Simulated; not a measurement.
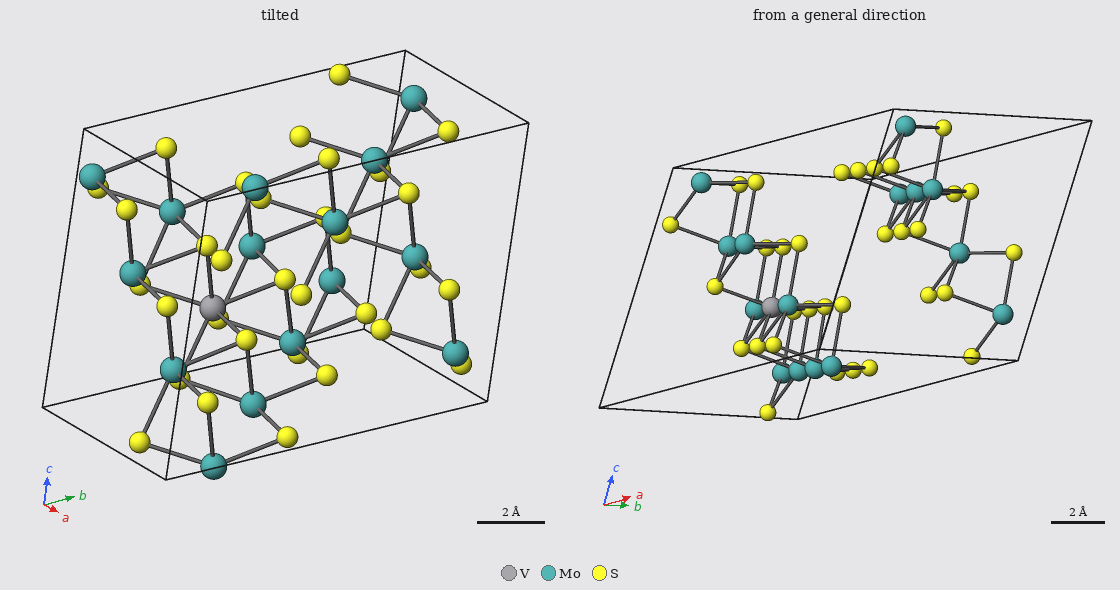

The figure gives a ball-and-stick picture of the atoms, viewed slightly off an axis and from a general direction. One supercell is framed, with atoms on its boundary repeated. The host is MoS$_{2}$, in a cell of 39 sites, and the cell carries a charge of -1.

Q: Spot the defect.

A: Vanadium on a molybdenum site (a substitutional impurity). It is bonded to six S in a trigonal prismatic arrangement at about 2.4 Å. Some metal-metal contacts may not be counted.

All computed values are from DFT PBE, scalar-relativistic, plane waves, PAW. Settings: a cutoff energy of 420 eV, k-mesh 2×2×2, Gaussian smearing of 0.01 eV, collinear spins.

Q: Does the defective cell carry a moment?

A: No net moment in this solution.

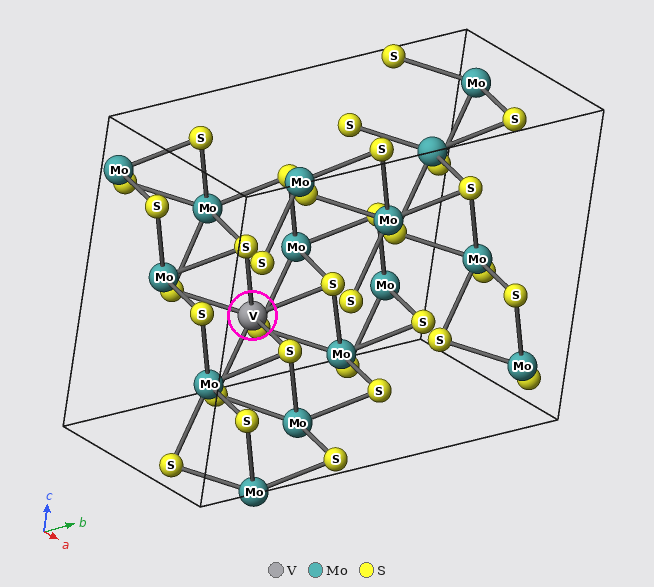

The same cell with a ring at the defect's site.

The atoms were relaxed in the host's cell with the program, DFT PBE, scalar-relativistic, plane waves, PAW.

The PBE relaxation behind this (39 atoms in its input) took 1.9 min on 4 threads of Intel Xeon Platinum 8488C (Sapphire Rapids), with a peak memory of 3.8 GiB. The machine was shared, and the program was a development build.
